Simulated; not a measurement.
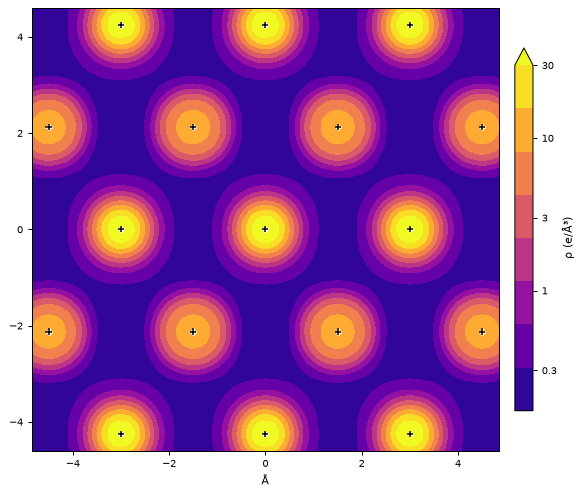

The valence electron density on a plane through atoms (crosses mark nuclei in the plane).

All numbers below come from an electronic-structure code, Kohn-Sham DFT of a periodic cell, BLYP with D4, built-in PAW.

Candidates:
A. TiNi, a = 3.00 Å, b = 3.00 Å, c = 3.00 Å, α = 90.00°, β = 90.00°, γ = 90.00°. Space group Pm-3m; a cell that goes back to a database of computed crystals (as listed there, or changed since), not necessarily the ambient phase; the program warned that a starting moment wasn't kept; spin-polarised, but the moments vanished.
B. CrSe$_{2}$, a = 3.50 Å, b = 3.50 Å, c = 5.54 Å, α = 90.00°, β = 90.00°, γ = 120.00°. Space group P-3m1; a cell that goes back to a database of computed crystals (as listed there, or changed since), not necessarily the ambient phase; spin-polarised.

**Which candidate gave the map?**

Candidate A: TiNi on the (110) plane of the conventional cell, which holds Ni and Ti. Ti–Ni (2.60 Å): the density is about 0.27 e/Å³ at the midpoint.

Run times: of two timed runs behind this (BLYP+D4 cell relaxation; inputs of 2 to 3 atoms), the shorter took 4.2 s of wall time and the longer 13 s, on 2 threads of AMD EPYC 9R45 (Zen 5) or Intel Xeon 6975P-C (Granite Rapids). The hosts were shared, so the times are rough. The program was a development build.
